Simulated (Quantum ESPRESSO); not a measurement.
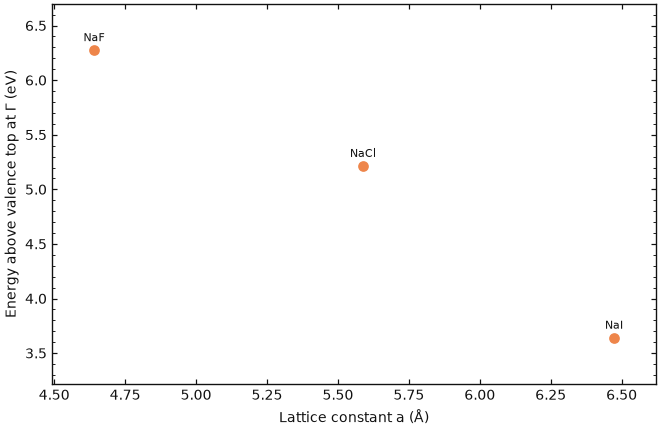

Lowest conduction level at Γ, counted from the valence-band top at Γ, for three rocksalt crystals against the lattice constant, each in its database cell. All by Quantum ESPRESSO with PBE, without spin-orbit coupling, no moments; potentials: SSSP 1.3 efficiency PBE.

Question: How does the value at Γ change from F to I?

Answer: NaF 6.27, NaCl 5.21 and NaI 3.64 eV: it falls at each step to the heavier element.

```csv
compound,a (Å),k mesh,Γ (eV)
NaF,4.640,10×10×10,6.27
NaCl,5.588,8×8×8,5.21
NaI,6.473,7×7×7,3.64
```

LDA, GGA and most meta-GGA functionals understate gaps. NaCl: the cell is a database's computed one. NaI: spin-orbit coupling is left out, which matters for I. The cells aren't all at rest for this functional, so they lie at different pressures.

Timing: 3 timed runs behind this (PBE single point; inputs of 2 atoms) needed 11 to 22 s of wall time each, on one thread of Arm Neoverse V1 or Intel Xeon Platinum 8488C (Sapphire Rapids). The hosts were shared with other jobs. The version of Quantum ESPRESSO was 7.5.
